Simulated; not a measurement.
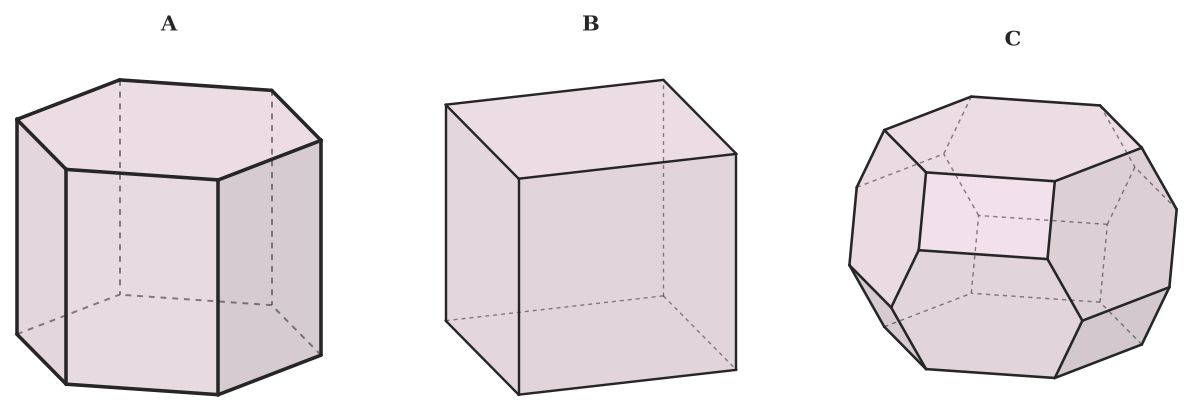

First Brillouin zones computed for the structures below (computed or model cells, partly hypothetical), each scaled to its frame and seen from the same direction (third Cartesian axis up).

Match each zone to its crystal.
1. TaAs, P-6m2, No. 187, a = 3.42 Å, b = 3.42 Å, c = 3.48 Å, α = 90.00°, β = 90.00°, γ = 120.00°
2. Cr3W, Pm-3m, No. 221, a = 3.70 Å, b = 3.70 Å, c = 3.70 Å, α = 90.00°, β = 90.00°, γ = 90.00°
3. O, R-3m (No. 166, hexagonal axes), a = 3.54 Å, b = 3.54 Å, c = 11.62 Å, α = 90.00°, β = 90.00°, γ = 120.00°

A is 1 (primitive hexagonal, a hexagonal prism); B is 2 (simple cubic, a parallelepiped); C is 3 (rhombohedral, a truncated octahedron).

Timing: 3 timed runs behind this needed 40 to 86 s of wall time each, on one thread of Intel Xeon 6975P-C (Granite Rapids) or Intel Xeon Platinum 8375C (Ice Lake). Shared hosts; development build.
